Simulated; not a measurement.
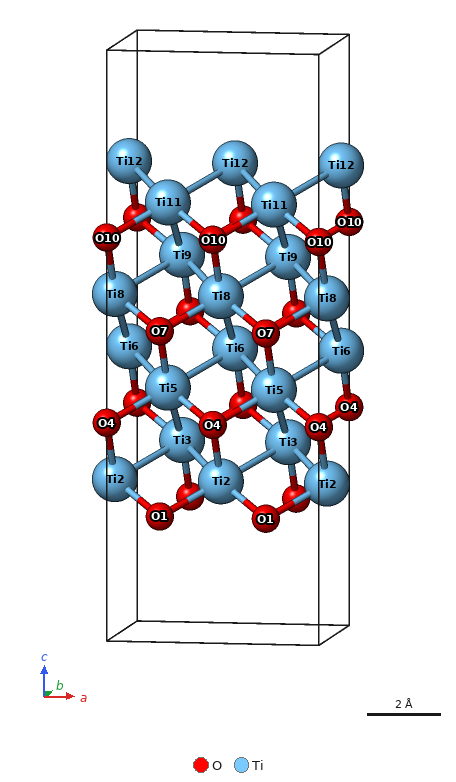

**Figure 1.** The structure (ball-and-stick view of the 2 × 1 repeat of the cell, with the vacuum cut short, seen slightly off an axis; atoms are numbered from 1 in the order of the input). An atom can appear more than once, as a periodic image.

**Single-point calculation of Ti₂O**

System: Ti₂O (slab, 12 atoms in the cell).
Method: DFT PBE, scalar-relativistic, plane waves, PAW, no spin polarisation.

The structure derives from an entry of the Crystallography Open Database. It belongs to a series of runs on one base structure; here: repeats removed: 1. Figures and captions count atoms from 1; the log counts them from 0 in places.

## The program's output
```
Engine: dft, x86_64-unknown-linux-gnu
Pseudopotentials: kind: paw
Pseudopotential: O, paw, valence charge 6, recommended cutoff 420 eV (normal), O.paw
Pseudopotential: Ti, paw, valence charge 12, recommended cutoff 420 eV (normal), Ti.paw
Functional definition: PBE
  parameter kappa = 0.804
  parameter beta = 0.06672455060314922
  exchange = pbe_x(kappa = kappa, mu = beta*pi^2/3)
  correlation = pbe_c(beta = beta)
Crystal: 12 atoms, lattice volume = 350.134 Å³
Basis set: ecut = 420 eV, 6781 PW (Γ), exchange–correlation on 40×72×360 points (8 copies of the dense FFT grid, shifted against one another)
Bands: 72, of which v1, the nominal top of the filled ones, is band 60 counted from 1 (59 counted from 0)
Symmetry: 2 space group operations
Space group: Pm (ITA 6), of the structure as read, at distance tolerance 7.0e-5 Å
k-points: 28 of 84 (time reversal used)
Non-local potential: O, projectors of the file, l = 0: 2, l = 1: 2, l = 2: 1
Non-local potential: Ti, projectors of the file, l = 0: 3, l = 1: 2, l = 2: 3, l = 3: 1
PAW form: soft (Blöchl's): semilocal exchange-correlation on the pseudo side does not see the compensation charge
PAW one-centre angular grid: O, 110 points (default); XC on 64 Gauss nodes
PAW one-centre angular grid: Ti, 590 points (default); XC on 64 Gauss nodes
Initial density: superposition of atomic densities (neutral atoms: chi_scale 0, normalization atom), corrected by the library's trained network
Initial wavefunctions: pseudopotential atomic-orbital guess
Functional: x = pbe(κ = 0.804, μ = 0.2195149727645171), c = pbe(β = 0.06672455060314922)
SCF iter   1: F=—  HF=-22274.258300 eV  |F-HF|=—  |Δ(HF+E_count)|=         —  Δρ=1.27e-2  dr2=8.33e0  ethr=1.77e-3  p=0.041 e·Å  D=2.14e-2 V/Å  ΔV_dip=-0.52 eV  dr2_dipole=5.37e0  V_vac-E_F(+/−)=4.28/4.80 eV  ⟨swp⟩=8.0  Hψ=8856  notcnv=0
efield: sawtooth ramp at fractional position 0.9800 (placed from the atoms, in the widest stretch of the axis that holds none; the zero of the levels goes with the place), width 0.0400; the density the first Hamiltonian is built on has a dipole p = 0.041 e·Å; the dipole correction subtracts the counter field D = 2.14e-2 V/Å, which shifts the + side's vacuum level by -0.52 eV against the − side's; the planar-averaged density in the ramp window peaks in size at 5.2e-5 e/Å³
preconditioner: auto → LDOS  [metal: Δε(μ)=0.005 eV  Ē_g=7.042 eV  σ=0.100 eV  W_gap=0.03  n_scr=60 (ndim 8)  ℏωp=14.9 eV  f_vac=0.508  D(μ)=9.03/eV (n_scr^D=48)  β→1.0]
SCF iter   2: F=—  HF=-22274.156823 eV  |F-HF|=—  |Δ(HF+E_count)|=   1.01e-1  Δρ=9.84e-3  dr2=3.49e0  ethr=1.77e-3  p=0.144 e·Å  D=7.45e-2 V/Å  ΔV_dip=-1.82 eV  dr2_dipole=2.10e0  V_vac-E_F(+/−)=3.60/5.42 eV  ⟨swp⟩=2.7  Hψ=2918  notcnv=0  defer=91
SCF iter   3: F=—  HF=-22274.109446 eV  |F-HF|=—  |Δ(HF+E_count)|=   4.74e-2  Δρ=2.34e-3  dr2=2.52e-1  ethr=1.77e-3  p=0.115 e·Å  D=5.93e-2 V/Å  ΔV_dip=-1.45 eV  dr2_dipole=1.55e-1  V_vac-E_F(+/−)=3.82/5.27 eV  ⟨swp⟩=2.0  Hψ=2189  notcnv=0  defer=91
SCF iter   4: F=—  HF=-22274.110195 eV  |F-HF|=—  |Δ(HF+E_count)|=   7.49e-4  Δρ=1.21e-3  dr2=1.10e-2  ethr=2.10e-4  p=0.127 e·Å  D=6.57e-2 V/Å  ΔV_dip=-1.61 eV  dr2_dipole=4.11e-3  V_vac-E_F(+/−)=3.74/5.34 eV  ⟨swp⟩=1.5  Hψ=2021  notcnv=0  defer=91
SCF iter   5: F=—  HF=-22274.108971 eV  |F-HF|=—  |Δ(HF+E_count)|=   1.22e-3  Δρ=3.74e-4  dr2=7.22e-4  ethr=9.15e-6  p=0.130 e·Å  D=6.70e-2 V/Å  ΔV_dip=-1.64 eV  dr2_dipole=2.24e-5  V_vac-E_F(+/−)=3.72/5.35 eV  ⟨swp⟩=2.3  Hψ=2731  notcnv=0  defer=91
SCF iter   6: F=—  HF=-22274.109423 eV  |F-HF|=—  |Δ(HF+E_count)|=   4.52e-4  Δρ=2.77e-4  dr2=3.44e-4  ethr=6.02e-7  p=0.131 e·Å  D=6.79e-2 V/Å  ΔV_dip=-1.66 eV  dr2_dipole=3.74e-5  V_vac-E_F(+/−)=3.69/5.35 eV  ⟨swp⟩=2.5  Hψ=3311  notcnv=0  defer=91
SCF iter   7: F=—  HF=-22274.109482 eV  |F-HF|=—  |Δ(HF+E_count)|=   5.93e-5  Δρ=1.53e-4  dr2=1.92e-4  ethr=2.87e-7  p=0.132 e·Å  D=6.82e-2 V/Å  ΔV_dip=-1.67 eV  dr2_dipole=5.08e-5  V_vac-E_F(+/−)=3.69/5.36 eV  ⟨swp⟩=2.0  Hψ=2747  notcnv=0  defer=91
SCF iter   8: F=—  HF=-22274.109519 eV  |F-HF|=—  |Δ(HF+E_count)|=   3.71e-5  Δρ=7.31e-5  dr2=2.30e-5  ethr=1.60e-7  p=0.132 e·Å  D=6.83e-2 V/Å  ΔV_dip=-1.67 eV  dr2_dipole=4.62e-9  V_vac-E_F(+/−)=3.68/5.35 eV  ⟨swp⟩=2.1  Hψ=2743  notcnv=0  defer=91
SCF iter   9: F=—  HF=-22274.109998 eV  |F-HF|=—  |Δ(HF+E_count)|=   4.78e-4  Δρ=2.82e-5  dr2=2.39e-5  ethr=1.92e-8  p=0.132 e·Å  D=6.84e-2 V/Å  ΔV_dip=-1.67 eV  dr2_dipole=1.51e-5  V_vac-E_F(+/−)=3.68/5.35 eV  ⟨swp⟩=2.6  Hψ=3031  notcnv=0  defer=91
SCF iter  10: F=—  HF=-22274.109999 eV  |F-HF|=—  |Δ(HF+E_count)|=   1.47e-6  Δρ=1.18e-5  dr2=6.35e-7  ethr=1.92e-8  p=0.132 e·Å  D=6.84e-2 V/Å  ΔV_dip=-1.67 eV  dr2_dipole=1.26e-9  V_vac-E_F(+/−)=3.68/5.35 eV  ⟨swp⟩=1.1  Hψ=1929  notcnv=0  defer=91
SCF iter  11: F=-22274.110000 eV  HF=-22274.110000 eV  |F-HF|=1.48e-7  |Δ(HF+E_count)|=   4.52e-7  Δρ=4.94e-6  dr2=8.52e-8  ethr=8.33e-11  p=0.132 e·Å  D=6.85e-2 V/Å  ΔV_dip=-1.67 eV  dr2_dipole=5.18e-9  V_vac-E_F(+/−)=3.68/5.35 eV  ⟨swp⟩=24.6  Hψ=19511  notcnv=0
SCF 1 converged in 11 iterations: F = -22274.110000 eV  dr2 = 8.52e-8
  greatest PAW one-centre occupation: 0.999 electrons in one spin orbital (limit 2), on the Ti atom at site 2 (counted from 0), in its partial waves of l = 0
```

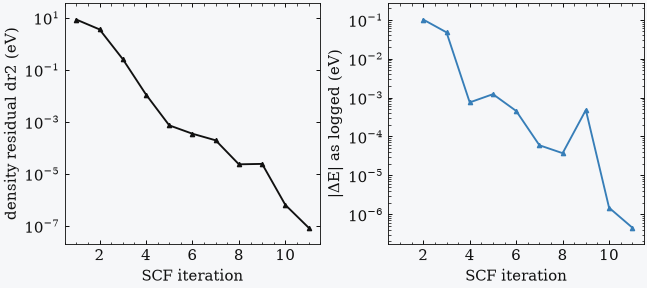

**Figure 2.** Convergence of the self-consistent field: density residual dr2 and size of the energy change against the SCF iteration. The residual falls almost steadily, with no more than small rises.

```
WARN: The output density's exchange-correlation potential varies sharply where the density is thin. Do not read a vacuum level from v_tot or v_xc, or from such a field of the output density. On a cell that repeats whose density bears no net charge and no dipole along the vacuum's axis use v_es (v_loc + v_h of the components); under efield.dipole_correction with no amplitude use v_es + v_field, which holds any external_charges[].barrier, or the levels of the report's work_function block, which leave it out; under a non-zero efield.amplitude the vacuum is tilted and has no level; on a cell that repeats and bears such a dipole with no correction it is tilted too, and efield.dipole_correction with no amplitude gives each side of its ramp a level where efield: is served; in a cell that repeats whose density bears a net charge (total_charge, or a fill off its count) it is curved and has none; of a slab under crystal.periodic whose density bears no net charge use v_es, which has a level on each side, short of where the two are joined; of another it falls or rises all the way out and has none; of a slab beside external_charges read slab_vacuum_level instead, which it has where they leave it neutral. The grid or the basis barely resolves most such structure, and the values can differ between equally converged runs; as a rule a tighter scf.convergence.dr2_threshold does not remove it. Where the density itself ripples (under the LDA too) a higher basis.ecutwfc lessens it. The files hold the spikes' plane waves up to the density's cutoff. Files: v_tot_of_output_density and the like, and their columns of v_z.tsv (output.write_potential); v_xc_of_output_density and the like, and their columns of v_comp_z.tsv (output.write_potential_components). Measured: with its Gaussian average of σ = 0.25 Å subtracted twice, the exchange-correlation potential is over 0.1 eV at 16 of the grid points where the equally averaged density (valence and model cores) is under 1e-3 e/Å³, and 0.133 eV at the most among them, at an averaged density of 3.1e-8 e/Å³. The input density's (outcome.potential() and, of a run that writes arrays, v_tot and v_xc) is over 0.1 eV, so measured, at 613 points of its own thin density, 0.183 eV at the most. See output.write_potential in the manual, Limitations
SCF converged after 11 iterations
Free energy (F): -22274.110000 eV
Harris-Foulkes:  -22274.110000 eV  (|F-HF|=1.48e-7)
Internal energy: -22274.052298 eV  (E = F + TS)
E sigma→0 (E₀):  -22274.081149 eV
Entropy (-TS):   -0.057702 eV (-4.809 meV/atom)
Fermi energy:    3.753218 eV
Dipole field:    D = 0.068524 V/Å  (p = 0.132591 e·Å, saw-weighted, corrected)
Work function:   Φ+ = 3.6789 eV   Φ− = 5.3550 eV
Levels:          The Fermi level and band energies are counted from a zero that moves with the ramp; work functions are not
--- Per-component energies (eV) ---
  E_band       = -2404.503391
  E_kinetic    = 2874.704365
  E_local      = -131509.250879  (includes V_loc(G=0)·N_el)
  E_nonlocal   = 253.761677
  E_hartree    = 64417.324787
  E_xc         = -1074.560901
  E_vxc        = -1352.006829  (∫ρ·V_xc dr)
  E_paw        = -9010.195419  (= ΣΔE_a)
  E_vpaw       = -1504.958248  (= ΣTr[D̂ρ^β])
  E_aug_tail   = 0.010547  (compensation charges beyond the density's cutoff)
  E_efield     = 0.004543  (sawtooth field / dipole correction)
  E_vefield    = -1.405167  (∫n·V_field dr)
  E_ewald      = 51774.148983
  E_smearing   = -0.057702  (= −TS)
  E_closure    = 0.000000  (closes the sum)
  Σ components = -22274.110000   (vs F -22274.110000, Δ=0.00e0)
--- Forces (eV/Å), atoms counted from 1 ---
  atom   1  O      0.00000000     1.59938612     2.82053599
  atom   2  Ti     0.00000000    -3.19348701    -0.93007911
  atom   3  Ti    -0.00000000     1.18743807    -1.93142912
  atom   4  O     -0.00000000     0.29395289    -0.27994403
  atom   5  Ti     0.00000000     0.05406506     0.16602055
  atom   6  Ti     0.00000000     0.04292070     0.23872882
  atom   7  O      0.00000000    -0.01635763     0.01394419
  atom   8  Ti     0.00000000    -0.04735614    -0.10358614
  atom   9  Ti     0.00000000     0.02152291     0.19403746
  atom  10  O      0.00000000    -0.09356745     0.36232340
  atom  11  Ti     0.00000000    -0.03486378    -0.09149058
  atom  12  Ti    -0.00000000     0.18629144    -0.45920505
  max |Σ_I F_I| component: 1.44e-4 eV/Å
--- Stress (GPa, compression-positive) ---
       -2.237303       0.000000      -0.000000
        0.000000      -3.028107       0.431170
       -0.000000       0.431170      -2.191360
  P = ⅓ Tr σ = -2.4856 GPa (-24.856 kbar)
--- Band table (eV; the first three rows and the last of 28) ---
  k-point 0: bands = ["-53.6337", "-53.4803", "-53.4332", "-53.3918", "-53.3801", "-53.3690", "-53.3527", "-53.2350", "-30.1787", "-30.0737", "-29.9858", "-29.9385", "-29.8822", "-29.8542", "-29.7926", "-29.7171", "-29.7025", "-29.6964", "-29.6338", "-29.5821", "-29.5677", "-29.5497", "-29.5342", "-29.5115", "-29.4863", "-29.4693", "-29.4579", "-29.4339", "-29.4244", "-29.4149", "-29.3106", "-29.2986", "-17.2486", "-17.0466", "-16.9100", "-13.9257", "-4.1982", "-3.7049", "-3.5315", "-3.3693", "-3.1708", "-2.7444", "-2.6008", "-2.3964", "-2.2621", "-0.3422", "-0.1786", "0.1708", "0.8856", "0.9918", "1.3118", "1.6011", "2.3130", "2.5962", "2.8806", "3.0316", "3.2097", "3.6011", "3.6493", "4.0539", "4.2771", "4.3869", "4.4534", "4.4649", "4.5138", "4.7058", "4.7280", "4.9074", "4.9191", "4.9685", "4.9839", "5.0102"]
  k-point 1: bands = ["-53.6326", "-53.4760", "-53.4306", "-53.3926", "-53.3823", "-53.3710", "-53.3540", "-53.2368", "-30.1756", "-30.0509", "-29.9983", "-29.9404", "-29.8904", "-29.8338", "-29.7875", "-29.7136", "-29.6932", "-29.6870", "-29.6277", "-29.5904", "-29.5641", "-29.5490", "-29.5324", "-29.5148", "-29.4920", "-29.4770", "-29.4608", "-29.4485", "-29.4316", "-29.4130", "-29.3146", "-29.3141", "-17.2415", "-17.0447", "-16.9104", "-13.9235", "-4.1903", "-3.7825", "-3.5044", "-3.4145", "-3.1841", "-2.7238", "-2.5928", "-2.3972", "-2.2680", "-0.3911", "-0.0783", "0.2965", "0.9782", "0.9948", "1.4163", "1.6612", "2.3411", "2.5935", "2.8798", "3.0139", "3.2294", "3.5459", "3.7156", "3.9106", "4.3107", "4.3533", "4.3698", "4.4728", "4.4883", "4.5943", "4.6975", "4.7717", "4.8942", "4.9276", "5.0549", "5.1054"]
  k-point 2: bands = ["-53.6302", "-53.4643", "-53.4240", "-53.3964", "-53.3895", "-53.3753", "-53.3559", "-53.2410", "-30.1715", "-30.0200", "-29.9817", "-29.9438", "-29.8967", "-29.8362", "-29.7465", "-29.7053", "-29.6890", "-29.6549", "-29.6111", "-29.5929", "-29.5556", "-29.5500", "-29.5341", "-29.5274", "-29.5233", "-29.5064", "-29.4736", "-29.4698", "-29.4243", "-29.4240", "-29.3471", "-29.3246", "-17.2255", "-17.0406", "-16.9113", "-13.9186", "-4.1701", "-3.9333", "-3.5089", "-3.4504", "-3.2142", "-2.6893", "-2.5737", "-2.3994", "-2.2818", "-0.4806", "0.0238", "0.7194", "1.0016", "1.2428", "1.6711", "1.8663", "2.3485", "2.5862", "2.8891", "2.9620", "3.2346", "3.5013", "3.6699", "3.7683", "3.9640", "4.1195", "4.1898", "4.3766", "4.5209", "4.5686", "4.7577", "4.8588", "4.8827", "4.9090", "5.0814", "5.2445"]
  k-point 27: bands = ["-53.5946", "-53.3897", "-53.3826", "-53.3729", "-53.3682", "-53.3654", "-53.3313", "-53.2158", "-30.1484", "-30.0713", "-30.0246", "-30.0222", "-29.9729", "-29.9661", "-29.9161", "-29.8439", "-29.8204", "-29.7949", "-29.6922", "-29.6598", "-29.6540", "-29.6269", "-29.6019", "-29.5872", "-29.5836", "-29.5438", "-29.5396", "-29.5284", "-29.4976", "-29.4504", "-29.4169", "-29.3493", "-16.9228", "-16.8900", "-16.7839", "-13.6839", "-4.2680", "-4.2327", "-3.9361", "-3.1593", "-3.1585", "-3.1298", "-3.0595", "-2.8868", "-2.7730", "-0.4446", "0.1267", "0.4220", "2.1820", "2.1942", "2.3536", "2.3569", "2.5189", "2.5455", "2.7245", "3.0227", "3.0830", "3.2121", "3.4314", "3.7263", "3.7457", "3.9696", "3.9945", "4.2047", "4.3252", "4.7707", "4.9152", "5.0651", "5.1632", "5.4317", "5.4469", "5.6934"]
```

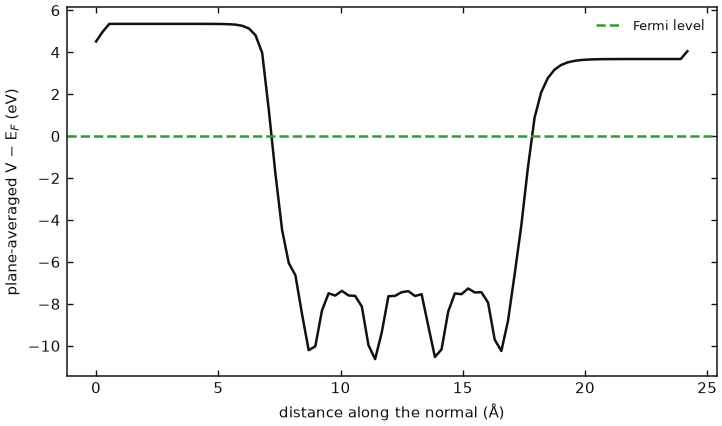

**Figure 3.** Plane average of the electrostatic potential energy of an electron across the cell, from the Fermi level. The vacuum level lies 3.68 eV above the Fermi level on the upper side and 5.35 eV on the lower.

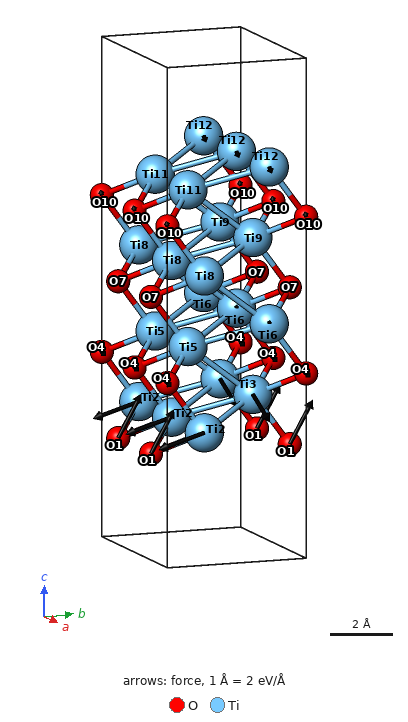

**Figure 4.** Forces on the atoms as black arrows (ball-and-stick view of the 2 × 1 repeat of the cell, with the vacuum cut short, seen slightly off an axis; atoms are numbered from 1 in the order of the input); the smallest are left out. The largest act on Ti2 (3.33 eV/Å); O1 (3.24 eV/Å); Ti3 (2.27 eV/Å). The geometry is not a stationary point of this energy.

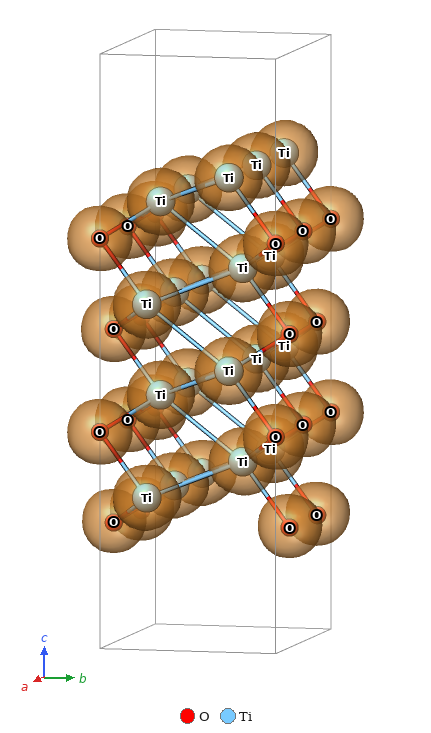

**Figure 5.** Isosurface of the valence electron density at 0.6 e/Å³ (orange), seen slightly off an axis. Sticks mark near contacts. At this value the density breaks into separate islands; it holds about 75 % of the electrons treated as valence (semicore included). It is pinched off along the Ti–O (2.14 Å) and Ti–Ti (2.83 Å) contacts. On the grid the lowest density along these lines, outside the cores, is 0.42 e/Å³ (Ti–O, 2.14 Å) and 0.22 e/Å³ (Ti–Ti, 2.83 Å). In a PAW calculation such maps are meaningful between the atoms, not at the nuclei.

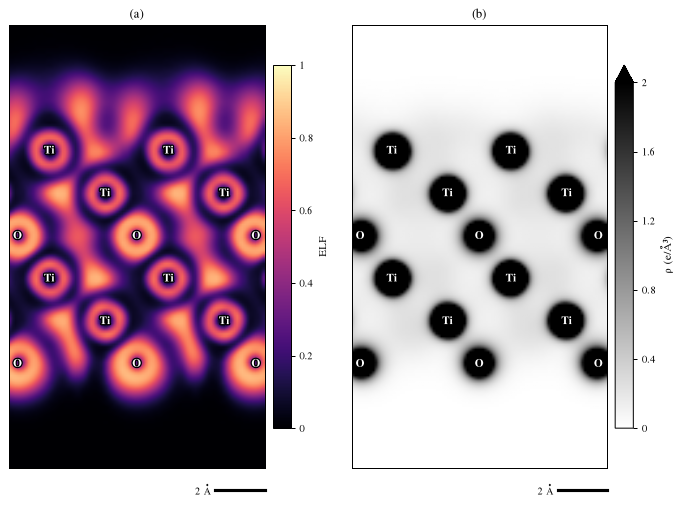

**Figure 6.** (a) electron localisation function; (b) valence pseudo-density on the (100) plane of the calculation cell, a cut from vacuum to vacuum. Ti–O (2.14 Å): the density is about 0.47 e/Å³ at the midpoint; the ELF is about 0.20 at the midpoint; a polar contact without a shared pair, in a metal. Ti–Ti (2.83 Å): ρ is about 0.22 e/Å³ halfway; the ELF is about 0.25 at the midpoint; no shared electron pair. The density dies away to nearly zero in the vacuum. The strong features right at Ti lie inside the PAW spheres (semicore, d or f shells) and say nothing about bonding.

The run was set up as follows.

## Input
```yaml
crystal:
  lattice:
    - [2.9789705292, 0.0, 0.0]
    - [0.0, 4.8053027758, 0.0]
    - [0.0, 0.0, 24.4595019031]
  atoms:
    - { symbol: O, position: [0.5, 0.0, 0.3066293022] }
    - { symbol: Ti, position: [0.0, 0.2661701767, 0.3417876109] }
    - { symbol: Ti, position: [0.5, 0.7338298233, 0.3769459196] }
    - { symbol: O, position: [0.0, 0.0, 0.4121042283] }
    - { symbol: Ti, position: [0.5, 0.2661701767, 0.447262537] }
    - { symbol: Ti, position: [0.0, 0.7338298233, 0.4824208457] }
    - { symbol: O, position: [0.5, 0.0, 0.5175791543] }
    - { symbol: Ti, position: [0.0, 0.2661701767, 0.552737463] }
    - { symbol: Ti, position: [0.5, 0.7338298233, 0.5878957717] }
    - { symbol: O, position: [0.0, 0.0, 0.6230540804] }
    - { symbol: Ti, position: [0.5, 0.2661701767, 0.6582123891] }
    - { symbol: Ti, position: [0.0, 0.7338298233, 0.6933706978] }
basis:
  ecutwfc: 420
kpoints:
  mp_grid: { grid: [12, 7, 1] }
hamiltonian:
  xc: pbe
scf:
  occupations: { method: gaussian, width: 0.1 }
output:
  forces: true
  stress: true
  eigenvalues: true
  write_density: true
  write_potential: true
  elf: true
  volumetric_format: npy
efield:
  axis: 3
  dipole_correction: true
  ramp_width: 0.04
```

Launched with:
```bash
dft run input.yaml --threads 2 --pin off --max-ram 5120MiB --backend cpu --events-out ev --progress --plain --runs-dir out
```

## Key numbers

- outcome: converged
- electrons treated: 120
- free energy: −22274.1100 eV
- work function, top face: 3.68 eV
- work function, bottom face: 5.35 eV
- Fermi energy: 3.753 eV
- gap on the k-point mesh: none (metallic)
- work function (upper face): 3.68 eV
- largest force (length of the vector): 3.326 eV/Å
- hardware: 2 threads of Intel Xeon @ 2.90GHz (Ice Lake), 32 GiB of memory available, shared host
- wall time: 41 s (CPU time 82 s)
- peak memory: 0.9 GiB

## Notes

The program warns: the exchange-correlation potential is rough where the density is thin.
